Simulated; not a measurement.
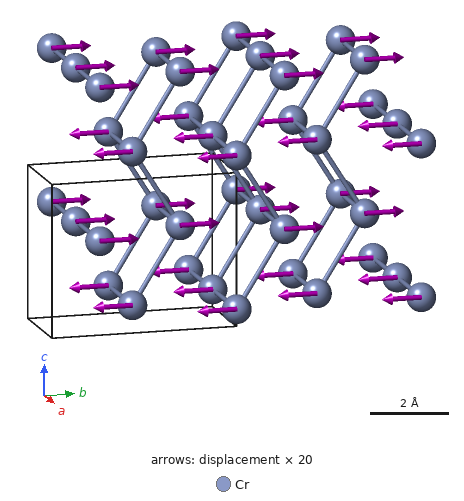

This is a relaxation of solid Cr (set up in Cmcm). The starting structure is drawn; purple arrows show the displacements (the part carried along by the change of the cell is left out), magnified 20 times.

A ball-and-stick model of the conventional cell (2 times the calculation's cell), repeated 2 × 2 × 2 with one cell outlined, seen slightly off an axis. Lengths and directions refer to the drawn axes.

The run lets cell and atoms move.

These are results of Kohn-Sham DFT of a periodic cell, LDA, built-in PAW, not measurements.

Input
```yaml
crystal:
  lattice:
    - [1.147050505, -2.46702512, 0.0]
    - [1.147050505, 2.46702512, 0.0]
    - [0.0, 0.0, 4.06431074]
  atoms:
    - { symbol: Cr, position: [0.87053258, 0.12946742, 0.75], spin: 3.0 }
    - { symbol: Cr, position: [0.12946742, 0.87053258, 0.25], spin: 3.0 }
hamiltonian:
  xc: lda
  pseudopotentials: { kind: paw }
magnetization:
  spin_polarized: true
kpoints:
  mp_grid: { grid: [13, 13, 7] }
scf:
  occupations: { method: fermi_dirac, width: 0.05 }
output:
  forces: true
  stress: true
  eigenvalues: true
  write_density: true
  write_potential: true
  elf: true
  volumetric_format: npy
relax:
  f_tol: 0.01
  max_steps: 40
  cell: { stress_tol: 0.05 }
```

Run as
```bash
dft run input.yaml --threads 2 --pin off --max-ram 5632MiB --backend cpu --events-out ev --progress --plain --runs-dir out
```

### What did the optimiser do to the structure, and how much energy did it gain?

The largest moves relative to the cell, 0.053 Å, are those of Cr atoms. The volume changes by −3.6 %, with a 2.294 → 2.240 Å (−2.4 %), b 4.934 → 4.762 Å (−3.5 %), c 4.064 → 4.160 Å (+2.3 %). Among the contacts that change: Cr–Cr 2.721 → 2.631 Å, Cr–Cr 2.400 → 2.473 Å, Cr–Cr 2.294 → 2.240 Å, Cr–Cr 2.619 → 2.582 Å. The space group stays Cmcm (No. 63). After 6 accepted moves (9 points after the start) the energy has fallen by 49.6 meV per cell of the calculation. The largest force component goes from 0.16 to 0.00043 eV/Å. Pressure: −9.30 GPa at the start and 0.01 GPa at the end. The line search rejected the trial step at point 4 of the run, counted from 0. The SCF was repeated twice at an unchanged geometry on a basis and grid sized afresh for the cell, which shifted the energy by 0.4 meV per cell of the calculation at most. The program noted that the starting moments weren't kept. Cost: 62 s on 2 threads of Arm Neoverse V2, on a shared host, peak memory 0.43 GiB.

Limits of the set-up: only the magnetic order of this start and cell was tried (total moment 0.0 μB per cell).
